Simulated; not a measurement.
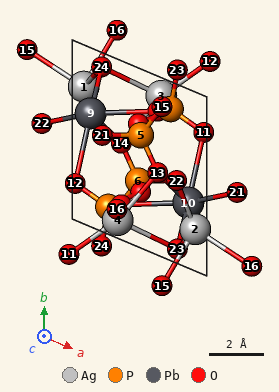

This is the input geometry for a relaxation of crystalline Ag$_{2}$P$_{2}$PbO$_{7}$ (set up in P-1). Style: ball-and-stick. Shown: the cell of the calculation, along the c axis.

Computed with DFT, PBE, plane-wave PAW, default files, scalar-relativistic.

Input file:
```yaml
crystal:
  lattice:
    - [5.502, 0.0, 0.0]
    - [-2.4748632211, 6.5564560577, 0.0]
    - [-0.6796327496, -3.3210474698, 9.4270391443]
  atoms:
    - { symbol: Ag, position: [0.0861, 0.7666, 0.0191] }
    - { symbol: Ag, position: [0.9139, 0.2334, 0.9809] }
    - { symbol: Ag, position: [0.662, 0.899, 0.2047] }
    - { symbol: Ag, position: [0.338, 0.101, 0.7953] }
    - { symbol: P, position: [0.5098, 0.6301, 0.8353] }
    - { symbol: P, position: [0.4902, 0.3699, 0.1647] }
    - { symbol: P, position: [0.7311, 0.847, 0.6336] }
    - { symbol: P, position: [0.2689, 0.153, 0.3664] }
    - { symbol: Pb, position: [0.1377, 0.6339, 0.3721] }
    - { symbol: Pb, position: [0.8623, 0.3661, 0.6279] }
    - { symbol: O, position: [0.9765, 0.7944, 0.6638] }
    - { symbol: O, position: [0.0235, 0.2056, 0.3362] }
    - { symbol: O, position: [0.635, 0.4611, 0.8093] }
    - { symbol: O, position: [0.365, 0.5389, 0.1907] }
    - { symbol: O, position: [0.6667, 0.8397, 0.951] }
    - { symbol: O, position: [0.3333, 0.1603, 0.049] }
    - { symbol: O, position: [0.6359, 0.8045, 0.481] }
    - { symbol: O, position: [0.3641, 0.1955, 0.519] }
    - { symbol: O, position: [0.4915, 0.6879, 0.6882] }
    - { symbol: O, position: [0.5085, 0.3121, 0.3118] }
    - { symbol: O, position: [0.2242, 0.5382, 0.8516] }
    - { symbol: O, position: [0.7758, 0.4618, 0.1484] }
    - { symbol: O, position: [0.781, 0.0812, 0.7263] }
    - { symbol: O, position: [0.219, 0.9188, 0.2737] }
kpoints:
  mp_grid: { grid: [5, 4, 3] }
scf:
  occupations: { method: fermi_dirac, width: 0.02 }
hamiltonian:
  xc: pbe
  pseudopotentials: { kind: paw }
output:
  forces: true
  stress: true
  populations: true
  efg: { quadrupole_moments_barn: { O: -0.02558 }, contact_densities: true }
  write_density: true
  write_potential: true
  elf: true
  volumetric_format: npy
relax:
  f_tol: 0.02
  max_steps: 60
```

Run as
```bash
dft run input.yaml --threads 4 --pin off --max-ram 8192MiB --backend cpu --events-out ev --progress --plain --runs-dir out
```

Where does the relaxation end?

Answer. The largest moves, 0.11 Å, are those of O15 and O16. O15 goes roughly along [3 0 1]. By element the largest moves are O 0.11 Å, Ag 0.05 Å, Pb 0.03 Å, P 0.02 Å. The cell doesn't change. Among the contacts that change: Ag1–O15 2.622 → 2.536 Å, Pb10–O18 2.582 → 2.498 Å, Ag3–O15 2.459 → 2.381 Å, Ag1–O24 2.412 → 2.373 Å. Bond angles that change, for instance: Ag2–O16–P6 99.6° → 103.7°, Ag1–O16–P6 139.2° → 135.1°, O13–P5–O15 115.2° → 111.5°. The space group stays P-1 (No. 2). Over 6 geometry steps the energy falls by 10.3 meV per atom. Largest force component: 1.4 eV/Å at the start, 0.016 eV/Å at the end.

After the run, drawn alike:

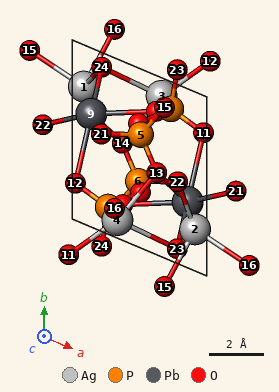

The run behind this (24 atoms in its input) took 2.7 min (wall time) on 4 threads of Arm Neoverse V2. The host was shared, so the time is rough. The program was a development build.
